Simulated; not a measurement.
# Ga$_{18}$P$_{17}$S (charge +1): geometry relaxation (part 3 of 3)

The same run, continued: Ga$_{18}$P$_{17}$S (defect cell, 36 atoms in the cell, total charge +1); DFT PBE, scalar-relativistic, plane waves, PAW, no spin polarisation; cutoff 420 eV, 2×2×2 k-mesh, Gaussian smearing of 0.01 eV. The structure derives from a Materials Project entry. It belongs to a series of runs on one base structure; here: S on a P site (b), charge +1, atoms relaxed at the host's cell.

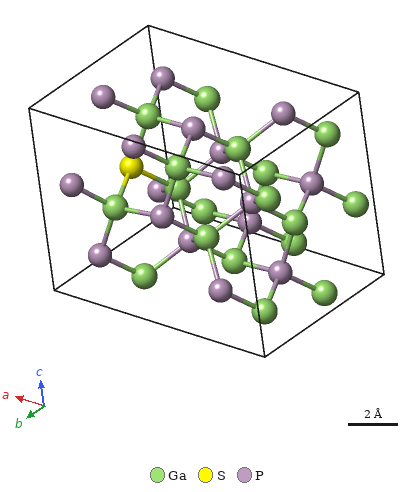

Figure 1. The geometry at step 2 of the log (ball-and-stick view of the cell of the calculation, seen at an oblique angle).

### Output, continued
```
--- Relaxed structure (3 steps of the walk, 3 accepted, 0 SCFs on fresh bases) ---
  F+E_penalty+E_count = -81865.62455771 eV   max|allowed force component| = 1.254e-2 eV/Å
  atoms:
    - { symbol: Ga, position: [0.7176694713152517, 0.38422131312330154, 0.38385475425258075] }
    - { symbol: Ga, position: [0.38778707978016336, 0.3888049910235323, 0.7226748033421825] }
    - { symbol: Ga, position: [0.7222229195632177, 0.7230114042903628, 0.054006993620713095] }
    - { symbol: Ga, position: [0.05644656046869739, 0.3888155256374368, 0.05401122028037478] }
    - { symbol: Ga, position: [0.3877782824907264, 0.7230327825287017, 0.38849436951254646] }
    - { symbol: Ga, position: [0.7222325271328581, 0.05436862329189929, 0.722686395276144] }
    - { symbol: Ga, position: [0.055884644592177235, 0.722462731587211, 0.7221444501860146] }
    - { symbol: Ga, position: [0.38950253578111044, 0.05611717521167385, 0.055724523886482455] }
    - { symbol: Ga, position: [0.05648311514932523, 0.05437136324283018, 0.38848252604749134] }
    - { symbol: Ga, position: [0.7749246442575654, 0.44155032508180625, 0.7870176798707176] }
    - { symbol: Ga, position: [0.44530330807004187, 0.4441193764932231, 0.11151754683236745] }
    - { symbol: Ga, position: [0.7749105518505404, 0.7875425563764337, 0.4411222011353076] }
    - { symbol: Ga, position: [0.12079609224917837, 0.44159840686077606, 0.44113772584221944] }
    - { symbol: Ga, position: [0.4443035267096246, 0.7791406794953705, 0.778803246340327] }
    - { symbol: Ga, position: [0.777504055640369, 0.11188933573421664, 0.1115555624845462] }
    - { symbol: Ga, position: [0.1125937987923267, 0.7791761146121285, 0.11045264533192911] }
    - { symbol: Ga, position: [0.44533674540815094, 0.11196330751712052, 0.44371498987859825] }
    - { symbol: Ga, position: [0.11260157195111087, 0.11089495034870298, 0.7787948732811403] }
    - { symbol: S, position: [0.8469079741802426, 0.5135698771711206, 0.5131397025127086] }
    - { symbol: P, position: [0.5121716511335572, 0.5148811770445814, 0.8459732664113638] }
    - { symbol: P, position: [0.848287760613575, 0.8463414229078017, 0.17835865965113412] }
    - { symbol: P, position: [0.17975173787196658, 0.5148980054093271, 0.17836439442355104] }
    - { symbol: P, position: [0.5121446037181173, 0.8464082176030862, 0.5145114478795924] }
    - { symbol: P, position: [0.8482882523454345, 0.17877392949078558, 0.8459915739150856] }
    - { symbol: P, position: [0.180287851801885, 0.8468770647095183, 0.8464421183342754] }
    - { symbol: P, position: [0.5140358518071608, 0.18064752415431817, 0.18024901371510543] }
    - { symbol: P, position: [0.17977990336069058, 0.17882536062213533, 0.5144881528782614] }
    - { symbol: P, position: [0.5693313581184363, 0.23590681054986629, 0.5710752974720784] }
    - { symbol: P, position: [0.23654499018100322, 0.2355425851175965, 0.9027750273065142] }
    - { symbol: P, position: [0.5692928862743805, 0.571425723959113, 0.23556405997275093] }
    - { symbol: P, position: [0.904871770434272, 0.23586503012484866, 0.23554259243434816] }
    - { symbol: P, position: [0.2353620501300294, 0.5696821157982568, 0.5693357645235197] }
    - { symbol: P, position: [0.5689366454138156, 0.9031258965875539, 0.90277974071415] }
    - { symbol: P, position: [0.9030900711702958, 0.5696692515842908, 0.901584526865569] }
    - { symbol: P, position: [0.2365529863218868, 0.9031213592756366, 0.23516034493729637] }
    - { symbol: P, position: [0.9031031739208109, 0.9019695721334342, 0.5693260693510105] }
```

### Trajectory as extended XYZ (Å, eV, eV/Å), 3 frames, from step=1 to step=3
```
36
Lattice="0.0000 -6.7223 6.3938 5.8216 3.3611 6.3938 -5.8216 3.3611 6.3938" Properties=species:S:1:pos:R:3:forces:R:3 step=1 energy=-81865.59442
Ga    0.0218   -2.2405    9.4982   -0.2421  -0.0332   0.0166
Ga   -1.9403    1.1254    9.5871   -0.0534   0.0074  -0.0094
Ga    3.8885   -2.2434    9.5876    0.0457   0.0263  -0.0118
Ga    1.9469    1.1147    3.1933   -0.0090  -0.0632  -0.0095
Ga    1.9437    1.1254    9.5871    0.0372   0.0362   0.0497
Ga   -3.8851   -2.2434    9.5876   -0.0310   0.0602  -0.0014
Ga    0.0017    4.4816    9.5857   -0.0124  -0.0161   0.0745
Ga    0.0017   -2.2418    3.2036    0.0064  -0.0006   0.0178
Ga   -1.9434    1.1147    3.1933    0.0116  -0.0612   0.0478
Ga   -2.0072   -1.0784   12.7913   -0.0925   0.0157   0.2820
Ga    1.9415   -1.1231    6.3925   -0.0993  -0.0592   0.0507
Ga    2.0230   -1.1150   12.8256   -0.1529   0.3699  -0.0781
Ga    0.0172    2.1640    6.4065   -0.2151  -0.0472   0.1643
Ga    0.0017    2.2463   12.7957    0.0308   0.0205   0.0866
Ga    0.0017   -4.4836    6.3920    0.0221   0.1332   0.0683
Ga    3.8891    2.2358    6.4014    0.0413  -0.0149   0.0995
Ga   -1.9382   -1.1231    6.3925    0.0535  -0.0246   0.0498
Ga   -3.8857    2.2358    6.4014    0.0023  -0.0097   0.0983
S    -0.0278   -2.2381   12.0049    0.2616  -0.0444  -0.2075
P    -1.9302    1.1277   11.9810    0.0487   0.0816  -0.1088
P     3.8854   -2.2519   11.9807    0.0616  -0.1649  -0.1179
P     1.9529    1.1231    5.5867    0.1278   0.0099  -0.1111
P     1.9337    1.1277   11.9810   -0.0358  -0.2058  -0.0035
P    -3.8819   -2.2519   11.9807   -0.0338  -0.0872  -0.0998
P     0.0017    4.4814   11.9830   -0.0080  -0.0072  -0.0949
P     0.0017   -2.2420    5.5962   -0.0011  -0.0098  -0.0276
P    -1.9495    1.1231    5.5867    0.0246   0.0467  -0.0577
P    -1.9486   -1.1162    8.7961    0.0684  -0.0239   0.0359
P    -3.8826    2.2374    8.7935    0.0070   0.0082  -0.0409
P     1.9519   -1.1163    8.7961    0.1267   0.0714  -0.0063
P     0.0017   -4.4966    8.7948    0.0144   0.0085   0.0286
P     0.0017    2.2404    8.7883    0.0165   0.0687  -0.0589
P     0.0017    2.2432   15.1875   -0.0068  -0.0073  -0.0377
P    -1.9399   -1.1211   15.1831    0.0601  -0.0233  -0.1091
P     3.8860    2.2374    8.7935   -0.0083   0.0034  -0.0603
P     1.9433   -1.1211   15.1832   -0.0668  -0.0642   0.0807
36
Lattice="0.0000 -6.7223 6.3938 5.8216 3.3611 6.3938 -5.8216 3.3611 6.3938" Properties=species:S:1:pos:R:3:forces:R:3 step=2 energy=-81865.62088
Ga    0.0080   -2.2404    9.4854   -0.0685  -0.0209   0.0679
Ga   -1.9445    1.1299    9.5846   -0.0046   0.0006   0.0299
Ga    3.8938   -2.2451    9.5834   -0.0041   0.0117   0.0213
Ga    1.9503    1.1095    3.1899   -0.0089   0.0000   0.0253
Ga    1.9459    1.1331    9.5893    0.0129  -0.0168  -0.0020
Ga   -3.8911   -2.2404    9.5854   -0.0090  -0.0001   0.0267
Ga    0.0001    4.4790    9.5945   -0.0064   0.0067   0.0184
Ga    0.0012   -2.2416    3.2042   -0.0054  -0.0030   0.0177
Ga   -1.9467    1.1081    3.1961    0.0116  -0.0042   0.0023
Ga   -2.0002   -1.0855   12.7988   -0.0465   0.0112   0.0911
Ga    1.9355   -1.1265    6.3970   -0.0075   0.0099   0.0281
Ga    2.0248   -1.0869   12.8232   -0.0718   0.0868  -0.0585
Ga    0.0048    2.1573    6.4146   -0.0436  -0.0013   0.0367
Ga    0.0034    2.2479   12.8006   -0.0169   0.0111   0.0257
Ga    0.0021   -4.4768    6.3986   -0.0046   0.0123   0.0220
Ga    3.8945    2.2322    6.4065   -0.0158   0.0104   0.0201
Ga   -1.9369   -1.1249    6.3973    0.0249  -0.0016   0.0267
Ga   -3.8875    2.2336    6.4078   -0.0073   0.0127   0.0170
S     0.0017   -2.2429   11.9821    0.0507  -0.0026  -0.0543
P    -1.9278    1.1293   11.9773    0.0099   0.0141  -0.0347
P     3.8863   -2.2576   11.9762    0.0519  -0.0399  -0.0259
P     1.9568    1.1244    5.5828    0.0403  -0.0281  -0.0307
P     1.9316    1.1309   11.9779   -0.0024  -0.0768   0.0150
P    -3.8839   -2.2567   11.9771    0.0102  -0.0145  -0.0238
P     0.0033    4.4792   11.9822   -0.0012  -0.0067  -0.0277
P    -0.0009   -2.2417    5.5938    0.0050  -0.0066   0.0034
P    -1.9551    1.1213    5.5848    0.0211   0.0195  -0.0089
P    -1.9541   -1.1122    8.7986    0.0391  -0.0235  -0.0122
P    -3.8856    2.2361    8.7920    0.0072   0.0041  -0.0220
P     1.9564   -1.1110    8.8013    0.0284   0.0110  -0.0479
P     0.0006   -4.5013    8.8013    0.0038   0.0265  -0.0291
P     0.0011    2.2454    8.7899    0.0015   0.0165  -0.0368
P     0.0003    2.2463   15.1854    0.0056  -0.0095  -0.0203
P    -1.9330   -1.1257   15.1803    0.0165  -0.0072  -0.0573
P     3.8878    2.2360    8.7910   -0.0066   0.0081  -0.0108
P     1.9368   -1.1245   15.1884   -0.0093  -0.0101   0.0074
36
Lattice="0.0000 -6.7223 6.3938 5.8216 3.3611 6.3938 -5.8216 3.3611 6.3938" Properties=species:S:1:pos:R:3:forces:R:3 step=3 energy=-81865.62456
Ga    0.0021   -2.2428    9.4996    0.0001   0.0004   0.0125
Ga   -1.9437    1.1290    9.5861    0.0006   0.0003  -0.0016
Ga    3.8947   -2.2433    9.5859    0.0000   0.0014  -0.0019
Ga    1.9491    1.1089    3.1923   -0.0002   0.0004  -0.0024
Ga    1.9476    1.1292    9.5863    0.0025  -0.0001  -0.0020
Ga   -3.8907   -2.2433    9.5862   -0.0006   0.0001  -0.0010
Ga    0.0019    4.4798    9.5939    0.0022  -0.0002  -0.0003
Ga    0.0023   -2.2424    3.2055   -0.0023  -0.0005  -0.0015
Ga   -1.9451    1.1088    3.1927    0.0006  -0.0013  -0.0021
Ga   -2.0112   -1.0799   12.8100   -0.0015  -0.0017   0.0001
Ga    1.9363   -1.1259    6.3998    0.0000   0.0006   0.0030
Ga    2.0167   -1.0794   12.8105   -0.0027  -0.0011  -0.0017
Ga    0.0027    2.1550    6.4164   -0.0013  -0.0006  -0.0005
Ga    0.0020    2.2497   12.8020    0.0025   0.0023   0.0015
Ga    0.0019   -4.4756    6.3999    0.0020  -0.0021   0.0015
Ga    3.8931    2.2333    6.4080    0.0012   0.0008   0.0018
Ga   -1.9313   -1.1260    6.4003   -0.0020   0.0021   0.0003
Ga   -3.8883    2.2334    6.4085    0.0005   0.0004  -0.0015
S     0.0025   -2.2422   11.9796    0.0008  -0.0001  -0.0086
P    -1.9275    1.1311   11.9758    0.0004  -0.0006  -0.0009
P     3.8888   -2.2583   11.9756   -0.0008  -0.0008   0.0015
P     1.9592    1.1218    5.5819   -0.0005   0.0011   0.0005
P     1.9322    1.1315   11.9760   -0.0015  -0.0018  -0.0001
P    -3.8843   -2.2580   11.9760    0.0012  -0.0011   0.0001
P     0.0025    4.4795   11.9795   -0.0012   0.0007  -0.0013
P     0.0023   -2.2425    5.5942    0.0004  -0.0003   0.0002
P    -1.9541    1.1218    5.5824   -0.0012   0.0018  -0.0002
P    -1.9512   -1.1148    8.7999    0.0014  -0.0010  -0.0004
P    -3.8844    2.2359    8.7906    0.0007   0.0000   0.0001
P     1.9553   -1.1145    8.7997   -0.0004  -0.0019  -0.0012
P     0.0019   -4.4983    8.7997    0.0008   0.0025  -0.0004
P     0.0020    2.2462    8.7875    0.0001   0.0008   0.0017
P     0.0020    2.2453   15.1843    0.0005  -0.0010   0.0001
P    -1.9323   -1.1257   15.1811   -0.0004   0.0006   0.0019
P     3.8886    2.2357    8.7905   -0.0008   0.0009   0.0006
P     1.9365   -1.1257   15.1815   -0.0010  -0.0005   0.0023
```

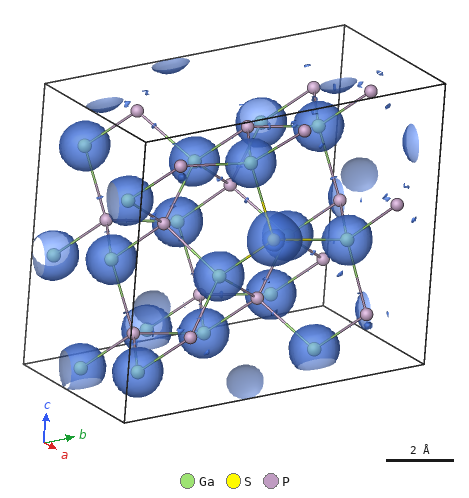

Figure 2. Isosurface of the valence charge density (pseudo) at 0.8 e/Å³ (blue), seen slightly off an axis. Sticks mark near contacts. The outline is the calculation cell. At this value the density breaks into separate islands; it holds about 55 % of the electrons treated as valence (semicore included). It is pinched off along the Ga–P (2.36 Å) and Ga–S (2.47 Å) contacts. On the grid the lowest density along these lines, outside the cores, is 0.53 e/Å³ (Ga–P, 2.36 Å) and 0.39 e/Å³ (Ga–S, 2.47 Å). In a PAW calculation such maps are meaningful between the atoms, not at the nuclei.

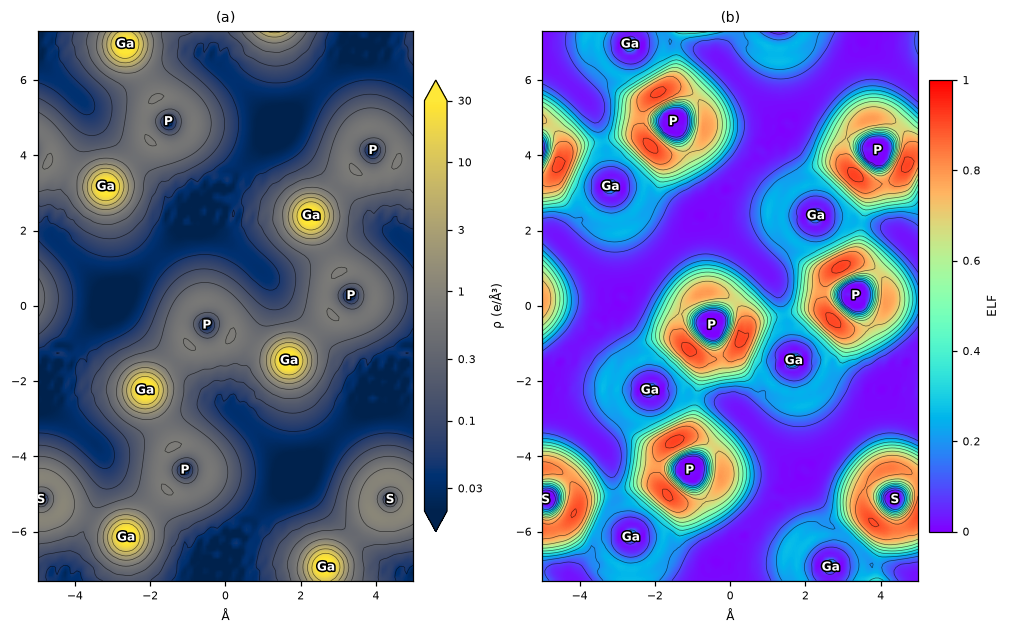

Figure 3. (a) valence electron density; (b) ELF on the (11̄0) plane of the calculation cell. The section cuts through Ga, S and P sites. Ga–P (2.36 Å): ρ at the midpoint is about 0.55 e/Å³; the ELF is about 0.80 at the midpoint. Ga–S (2.47 Å): the density is about 0.43 e/Å³ at the midpoint; the ELF is about 0.65 at the midpoint. The density dies away to nearly zero in the voids.

### Summary

```csv
quantity,value
outcome,converged
electrons treated,324
free energy,−81865.6246 eV
Fermi energy,7.321 eV
gap on the k-point mesh,1.60 eV
final volume,750.66 Å³
largest force (length of the vector) at the end,0.013 eV/Å
wall time,73 s (CPU time 4.7 min)
peak memory,2.9 GiB
```

The cell is charged and computed with a neutralising background, so its energy and pressure depend on the cell and aren't those of a real crystal.

Hardware used: 4 threads of Intel Xeon Platinum 8259CL (Skylake/Cascade Lake). The machine was shared, and the program was a development build.
